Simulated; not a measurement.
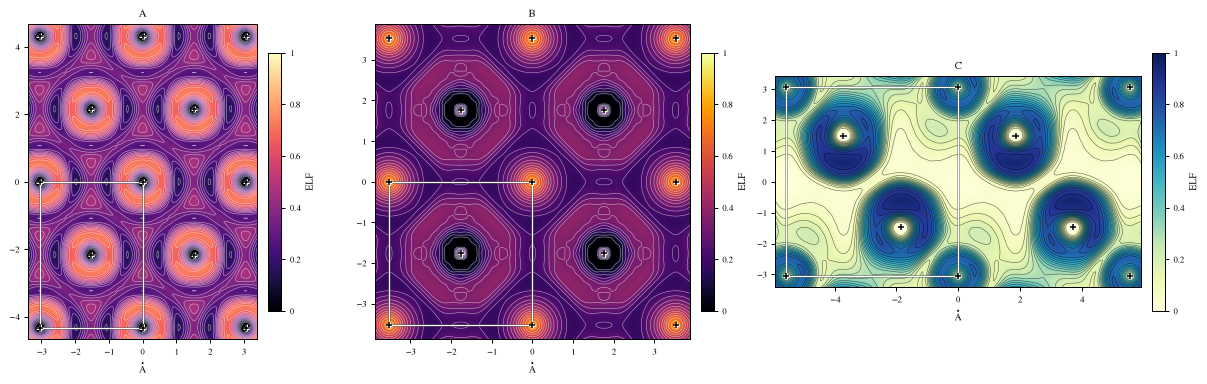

The ELF of 3 systems, each on a plane through atoms (crosses mark nuclei in the plane).

These are results of an electronic-structure code, DFT PBEsol, scalar-relativistic, plane waves, PAW, not measurements.

System 1: Ni3Ge, the (100) plane of the conventional cell. Space group Pm-3m; a cell that goes back to a database of computed crystals (as listed there, or changed since), not necessarily the ambient phase; computed without spin polarisation.

```
Ni Ge
1.0
     3.52491    0.00000    0.00000
     0.00000    3.52491    0.00000
     0.00000    0.00000    3.52491
Ni Ge
3 1
Direct
  0.50000 0.00000 0.50000
  0.00000 0.50000 0.50000
  0.50000 0.50000 0.00000
  0.00000 0.00000 0.00000
```

System 2: MoS2, the (010) plane of the conventional cell. Space group C2/m; a structure from a database of computed crystals, not necessarily the ambient phase; changed on purpose from its base cell (strain +0.0250 x Voigt [0, 1, 0, 0, 0, 0], atoms carried along); not relaxed (largest force 0.3 eV/Å); computed pressure about −3 GPa in this cell; computed without spin polarisation.

System 3: W, the (11̄0) plane of the conventional cell. Space group Im-3m; changed on purpose from its base cell (volume × 0.91); computed pressure about 37 GPa in this cell.

```
W
1.0
     3.05673    0.00000    0.00000
     0.00000    3.05673    0.00000
     0.00000    0.00000    3.05673
W
2
Cartesian
  0.0000 0.0000 0.0000
  1.5284 1.5284 1.5284
```

**Which map belongs to which system?**

Panel A is system 3, W: the plane holds W. W–W (2.65 Å): the ELF is about 0.35 at the midpoint. Panel B is system 1, Ni3Ge: the plane holds Ni and Ge. Ni–Ge (2.49 Å): the ELF is about 0.35 at the midpoint. Panel C is system 2, MoS2: the plane holds Mo and S. Mo–S (2.44 Å): the ELF peaks at about 0.85 in the valence shell of S, 0.8 Å from its nucleus, and is about 0.40 at the midpoint.

Wall times: PBEsol single point (2 runs), 2.9 to 42 s each on one thread of Arm Neoverse V1; PBEsol cell relaxation (4 atoms), 59 s on one thread of Arm Neoverse N1. Launch command: `dft run input.yaml --threads 1 --pin off --max-ram 2560MiB --backend cpu --events-out ev --progress --plain --runs-dir out`. This isn't a like-for-like benchmark. The hosts were shared, so the times are rough. The program was a development build.
